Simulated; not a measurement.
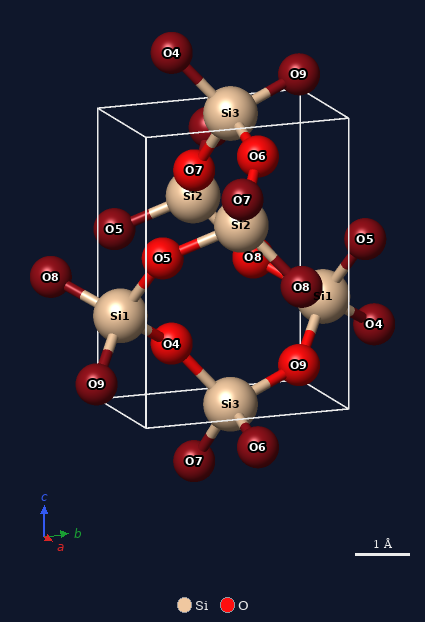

**Figure 1.** The structure as given in the input (ball-and-stick view of the cell of the calculation, seen slightly off an axis; neighbours outside the cell are drawn fainter; atoms are numbered from 1 in the order of the input). An atom can appear more than once, as a periodic image.

**SiO$_{2}$: a changed input and its effect**

System: SiO$_{2}$ (P3₁21, 9 atoms in the cell).
Method of the first run: DFT PBEsol, scalar-relativistic, plane waves, PAW, PAW set soft_1, no spin polarisation.

The structure derives from an entry of the Crystallography Open Database. Text and figures count atoms from 1; the logs count them from 0 in places.

**Input, the first run**
```yaml
crystal:
  lattice:
    - [4.950895499, 0.0, 0.0]
    - [-2.4754477495, 4.2876012736, 0.0]
    - [0.0, 0.0, 5.44298564]
  atoms:
    - { symbol: Si, position: [0.4705729289, 0.0, 0.3333333333] }
    - { symbol: Si, position: [0.0, 0.4705729289, 0.6666666667] }
    - { symbol: Si, position: [0.5294270711, 0.5294270711, 0.0] }
    - { symbol: O, position: [0.4126348346, 0.2666388283, 0.2142498562] }
    - { symbol: O, position: [0.7333611717, 0.1459960063, 0.5475831895] }
    - { symbol: O, position: [0.8540039937, 0.5873651654, 0.8809165228] }
    - { symbol: O, position: [0.2666388283, 0.4126348346, 0.7857501438] }
    - { symbol: O, position: [0.1459960063, 0.7333611717, 0.4524168105] }
    - { symbol: O, position: [0.5873651654, 0.8540039937, 0.1190834772] }
basis:
  ecutwfc: 520.0
kpoints:
  mp_grid: { grid: [6, 6, 4] }
hamiltonian:
  xc: pbesol
  pseudopotentials: { kind: paw, paw: { folder: soft_1 } }
scf:
  occupations: { method: gaussian, width: 0.05 }
output:
  forces: true
  stress: true
  eigenvalues: true
```

Command:
```bash
dft run input.yaml --threads 2 --pin off --max-ram 4096MiB --backend cpu --events-out ev --progress --plain --runs-dir out
```

Hardware: 2 threads of Arm Neoverse N1, 98 GiB of memory available, shared host.

**Output, shortened to warnings, some set-up lines, iterations and results (the first run)**
```
Warning: [file] the record states the generating functional pbe (its physics header spells it `PBE`), which answers neither for hamiltonian.xc's functional nor for the pbesol family's — results may be inconsistent (PPs are generated against a specific XC)
Warning: [file] the record states the generating functional pbe (its physics header spells it `PBE`), which answers neither for hamiltonian.xc's functional nor for the pbesol family's — results may be inconsistent (PPs are generated against a specific XC)
Basis set: ecut = 520 eV, 3123 PW (Γ), exchange–correlation on 80×80×90 points (8 copies of the dense FFT grid, shifted against one another)
Symmetry: 6 space group operations
k-points: 24 of 144 (time reversal used)
Initial density: superposition of atomic densities (chi_scale 0.1, normalization cell, long waves kept (reshape's long-wave potential 0.01 eV rms))
[...]
SCF iter   1: F=—  HF=-5244.226377 eV  |F-HF|=—  |Δ(HF+E_count)|=         —  Δρ=1.22e-1  dr2=1.55e1  ethr=3.10e-3  ⟨swp⟩=6.8  Hψ=4166  notcnv=0  defer=12
SCF iter   2: F=—  HF=-5239.989446 eV  |F-HF|=—  |Δ(HF+E_count)|=    4.24e0  Δρ=4.25e-2  dr2=8.71e-1  ethr=3.10e-3  ⟨swp⟩=3.4  Hψ=1880  notcnv=0  defer=63
SCF iter   3: F=—  HF=-5239.897423 eV  |F-HF|=—  |Δ(HF+E_count)|=   9.20e-2  Δρ=2.05e-2  dr2=2.66e-1  ethr=1.81e-3  ⟨swp⟩=2.0  Hψ=876  notcnv=0  defer=63
SCF iter   4: F=—  HF=-5239.895664 eV  |F-HF|=—  |Δ(HF+E_count)|=   1.76e-3  Δρ=1.63e-3  dr2=2.89e-3  ethr=5.55e-4  ⟨swp⟩=3.0  Hψ=1442  notcnv=0  defer=63
SCF iter   5: F=—  HF=-5239.900251 eV  |F-HF|=—  |Δ(HF+E_count)|=   4.59e-3  Δρ=4.59e-4  dr2=2.48e-4  ethr=6.03e-6  ⟨swp⟩=2.0  Hψ=1353  notcnv=0  defer=39
SCF iter   6: F=—  HF=-5239.900508 eV  |F-HF|=—  |Δ(HF+E_count)|=   2.57e-4  Δρ=9.47e-5  dr2=1.39e-5  ethr=5.18e-7  ⟨swp⟩=2.0  Hψ=1115  notcnv=0  defer=39
SCF iter   7: F=—  HF=-5239.900577 eV  |F-HF|=—  |Δ(HF+E_count)|=   6.94e-5  Δρ=1.50e-5  dr2=2.23e-7  ethr=2.90e-8  ⟨swp⟩=2.0  Hψ=1341  notcnv=0  defer=39
SCF iter   8: F=-5239.900578 eV  HF=-5239.900578 eV  |F-HF|=1.04e-8  |Δ(HF+E_count)|=   6.59e-7  Δρ=3.66e-6  dr2=1.57e-8  ethr=2.08e-10  ⟨swp⟩=13.6  Hψ=4590  notcnv=0
SCF 1 converged in 8 iterations: F = -5239.900578 eV  dr2 = 1.57e-8
SCF converged after 8 iterations
Free energy (F): -5239.900578 eV
Harris-Foulkes:  -5239.900578 eV  (|F-HF|=1.04e-8)
Internal energy: -5239.900578 eV  (E = F + TS)
E sigma→0 (E₀):  -5239.900578 eV
Fermi energy:    5.095323 eV
--- Per-component energies (eV) ---
  E_band       = -217.410676
  E_kinetic    = 1160.789946
  E_local      = -2941.019720  (includes V_loc(G=0)·N_el)
  E_nonlocal   = 383.166255
  E_hartree    = 1072.259117
  E_xc         = -594.708729
  E_vxc        = -691.325704  (∫ρ·V_xc dr)
  E_paw        = -2442.132447  (= ΣΔE_a)
  E_vpaw       = -273.538623  (= ΣTr[D̂ρ^β])
  E_aug_tail   = 0.001302  (compensation charges beyond the density's cutoff)
  E_ewald      = -1878.562712
  E_core_change = 0.306410  (= ΣΔE_core)
  E_smearing   = -0.000000  (= −TS)
  E_closure    = 0.000000  (closes the sum)
  Σ components = -5239.900578   (vs F -5239.900578, Δ=0.00e0)
--- Forces (eV/Å), atoms counted from 1 ---
  atom   1  Si    -0.00320340     0.00000000     0.00000000
  atom   2  Si     0.00160170    -0.00277422    -0.00000000
  atom   3  Si     0.00160170     0.00277422     0.00000000
  atom   4  O     -0.00117840    -0.00148723     0.00053351
  atom   5  O      0.00187718    -0.00027691     0.00053351
  atom   6  O     -0.00069878     0.00176413     0.00053351
  atom   7  O     -0.00069878    -0.00176413    -0.00053351
  atom   8  O     -0.00117840     0.00148723    -0.00053351
  atom   9  O      0.00187718     0.00027691    -0.00053351
  max |Σ_I F_I| component: 6.96e-17 eV/Å
--- Stress (GPa, compression-positive) ---
       -0.004238      -0.000000       0.000000
        0.000000      -0.004238      -0.000000
        0.000000      -0.000000      -0.000764
  P = ⅓ Tr σ = -0.0031 GPa (-0.031 kbar)
```

For the second run the input was changed thus:
```diff
-  mp_grid: { grid: [6, 6, 4] }
+  mp_grid: { grid: [6, 6, 6] }
+  write_density: true
+  write_potential: true
+  elf: true
+  volumetric_format: npy
```

What does this change do to the results?

The energy doesn't change within 0.01 meV per atom. The number of SCF iterations is the same. The irreducible k-points go from 24 to 34. On the same kind of shared host the second run took about 2 times as long.

**Output, shortened to warnings, some set-up lines, iterations and results (the second run)**
```
Warning: [file] the record states the generating functional pbe (its physics header spells it `PBE`), which answers neither for hamiltonian.xc's functional nor for the pbesol family's — results may be inconsistent (PPs are generated against a specific XC)
Warning: [file] the record states the generating functional pbe (its physics header spells it `PBE`), which answers neither for hamiltonian.xc's functional nor for the pbesol family's — results may be inconsistent (PPs are generated against a specific XC)
Basis set: ecut = 520 eV, 3123 PW (Γ), exchange–correlation on 80×80×90 points (8 copies of the dense FFT grid, shifted against one another)
Symmetry: 6 space group operations
k-points: 34 of 216 (time reversal used)
Initial density: superposition of atomic densities (chi_scale 0.1, normalization cell, long waves kept (reshape's long-wave potential 0.01 eV rms))
[...]
SCF iter   1: F=—  HF=-5244.226323 eV  |F-HF|=—  |Δ(HF+E_count)|=         —  Δρ=1.22e-1  dr2=1.55e1  ethr=3.10e-3  ⟨swp⟩=6.9  Hψ=5891  notcnv=0  defer=13
SCF iter   2: F=—  HF=-5239.990352 eV  |F-HF|=—  |Δ(HF+E_count)|=    4.24e0  Δρ=4.26e-2  dr2=8.71e-1  ethr=3.10e-3  ⟨swp⟩=3.3  Hψ=2672  notcnv=0  defer=90
SCF iter   3: F=—  HF=-5239.898047 eV  |F-HF|=—  |Δ(HF+E_count)|=   9.23e-2  Δρ=2.06e-2  dr2=2.70e-1  ethr=1.81e-3  ⟨swp⟩=2.0  Hψ=1239  notcnv=0  defer=90
SCF iter   4: F=—  HF=-5239.895552 eV  |F-HF|=—  |Δ(HF+E_count)|=   2.49e-3  Δρ=1.57e-3  dr2=2.65e-3  ethr=5.64e-4  ⟨swp⟩=3.0  Hψ=2043  notcnv=0  defer=90
SCF iter   5: F=—  HF=-5239.900229 eV  |F-HF|=—  |Δ(HF+E_count)|=   4.68e-3  Δρ=3.90e-4  dr2=2.07e-4  ethr=5.51e-6  ⟨swp⟩=2.0  Hψ=1922  notcnv=0  defer=90
SCF iter   6: F=—  HF=-5239.900500 eV  |F-HF|=—  |Δ(HF+E_count)|=   2.70e-4  Δρ=9.06e-5  dr2=1.38e-5  ethr=4.31e-7  ⟨swp⟩=2.0  Hψ=1603  notcnv=0  defer=90
SCF iter   7: F=—  HF=-5239.900572 eV  |F-HF|=—  |Δ(HF+E_count)|=   7.25e-5  Δρ=1.49e-5  dr2=2.45e-7  ethr=2.87e-8  ⟨swp⟩=2.0  Hψ=1935  notcnv=0  defer=90
SCF iter   8: F=-5239.900573 eV  HF=-5239.900573 eV  |F-HF|=1.20e-8  |Δ(HF+E_count)|=   6.92e-7  Δρ=3.30e-6  dr2=1.34e-8  ethr=2.08e-10  ⟨swp⟩=20.2  Hψ=10562  notcnv=0
SCF 1 converged in 8 iterations: F = -5239.900573 eV  dr2 = 1.34e-8
SCF converged after 8 iterations
Free energy (F): -5239.900573 eV
Harris-Foulkes:  -5239.900573 eV  (|F-HF|=1.20e-8)
Internal energy: -5239.900573 eV  (E = F + TS)
E sigma→0 (E₀):  -5239.900573 eV
Fermi energy:    5.095328 eV
--- Per-component energies (eV) ---
  E_band       = -217.410395
  E_kinetic    = 1160.789404
  E_local      = -2941.018825  (includes V_loc(G=0)·N_el)
  E_nonlocal   = 383.166370
  E_hartree    = 1072.258528
  E_xc         = -594.708647
  E_vxc        = -691.325595  (∫ρ·V_xc dr)
  E_paw        = -2442.132403  (= ΣΔE_a)
  E_vpaw       = -273.538602  (= ΣTr[D̂ρ^β])
  E_aug_tail   = 0.001302  (compensation charges beyond the density's cutoff)
  E_ewald      = -1878.562712
  E_core_change = 0.306410  (= ΣΔE_core)
  E_smearing   = -0.000000  (= −TS)
  E_closure    = -0.000000  (closes the sum)
  Σ components = -5239.900573   (vs F -5239.900573, Δ=0.00e0)
--- Forces (eV/Å), atoms counted from 1 ---
  atom   1  Si    -0.00320339     0.00000000     0.00000000
  atom   2  Si     0.00160169    -0.00277421    -0.00000000
  atom   3  Si     0.00160169     0.00277421     0.00000000
  atom   4  O     -0.00118549    -0.00148557     0.00053552
  atom   5  O      0.00187929    -0.00028388     0.00053552
  atom   6  O     -0.00069380     0.00176945     0.00053552
  atom   7  O     -0.00069380    -0.00176945    -0.00053552
  atom   8  O     -0.00118549     0.00148557    -0.00053552
  atom   9  O      0.00187929     0.00028388    -0.00053552
  max |Σ_I F_I| component: 7.39e-17 eV/Å
--- Stress (GPa, compression-positive) ---
       -0.004146       0.000000       0.000000
        0.000000      -0.004146      -0.000000
        0.000000      -0.000000      -0.000578
  P = ⅓ Tr σ = -0.0030 GPa (-0.030 kbar)
```

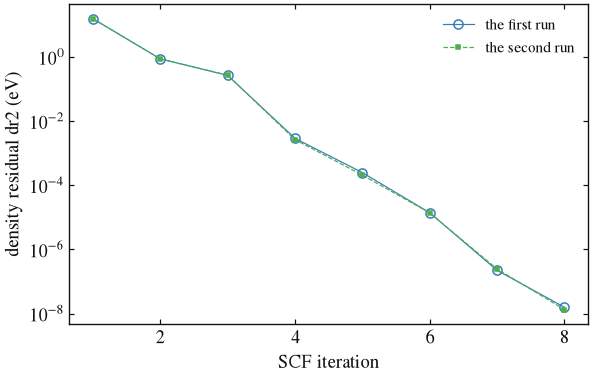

**Figure 2.** Convergence of the two runs: density residual dr2 against the SCF iteration. The first run takes 8 iterations in all, and the second run takes 8.

**The two runs side by side**

```tsv
quantity	the first run	the second run
outcome	converged	converged
free energy per atom (eV)	−582.2112	−582.2112
gap on the mesh (eV)	5.72	5.72
pressure (GPa)	0.00	0.00
largest force (eV/Å)	0.003	0.003
SCF iterations	8	8
irreducible k-points	24	34
plane waves at Γ	3123	3123
wall time (shared host)	9.4 s	19 s
```

For both runs: Warnings: the PAW datasets were made with another functional.
